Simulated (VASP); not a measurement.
Consider SnSe.

```
Sn Se
1.0
     0.00000    0.00000   -6.02000
     6.02000    0.00000    0.00000
     0.00000   -3.01000    3.01000
Sn Se
2 2
Direct
  0.51840 0.50000 0.01200
  0.01840 0.00000 0.01200
  0.50361 0.00001 0.00000
  0.00361 0.50001 0.00000
```

Space group Cm; changed on purpose from its base cell (atoms moved at random by about 0.05 A).

Method: Kohn-Sham DFT of a periodic cell, PBE, VASP PAW PBE potentials, recommended (VASP 6.6.1).

Q: Predict the valence pseudo-density and electron localisation function between the atoms.

A: Sn–Se (2.96 Å): ρ at the midpoint is about 0.25 e/Å³; the ELF is about 0.45 at the midpoint and 0.30 at its lowest between the atoms.
Sn–Se (3.06 Å): ρ at the midpoint is about 0.21 e/Å³; the ELF is about 0.35 at the midpoint.

Q: Does the calculation make it a metal, or give it a gap?

A: It is gapped, with a Kohn–Sham gap of 0.57 eV on the k-point mesh, an upper bound to the gap of this method.

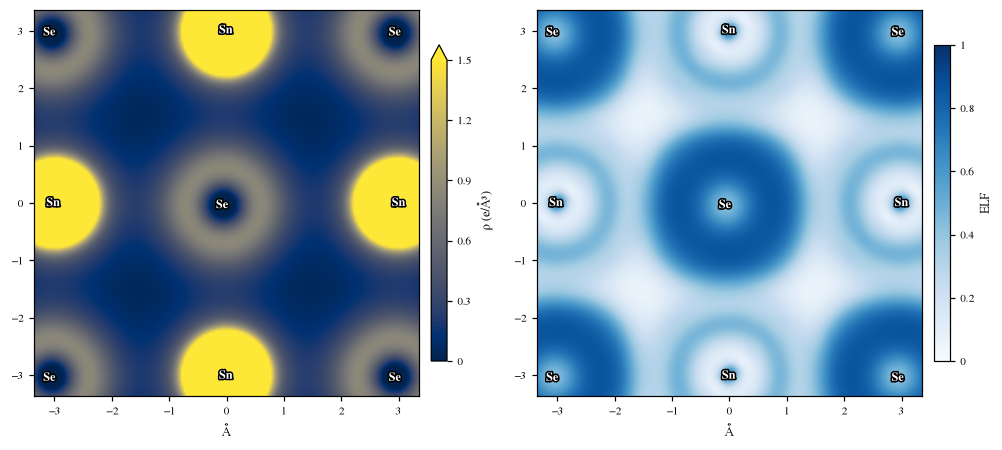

Computed valence pseudo-density and electron localisation function on the (010) plane of the conventional cell, in this order. 

In a PAW calculation such maps are meaningful between the atoms, not at the nuclei.

Time and hardware: the PBE single point behind this (2 atoms in its input) took 4.9 min (wall time) on one MPI rank of Intel Xeon Platinum 8488C (Sapphire Rapids). The command was `mpirun -np 1 vasp_std > vasp.out`. The host was shared, so the time is rough.
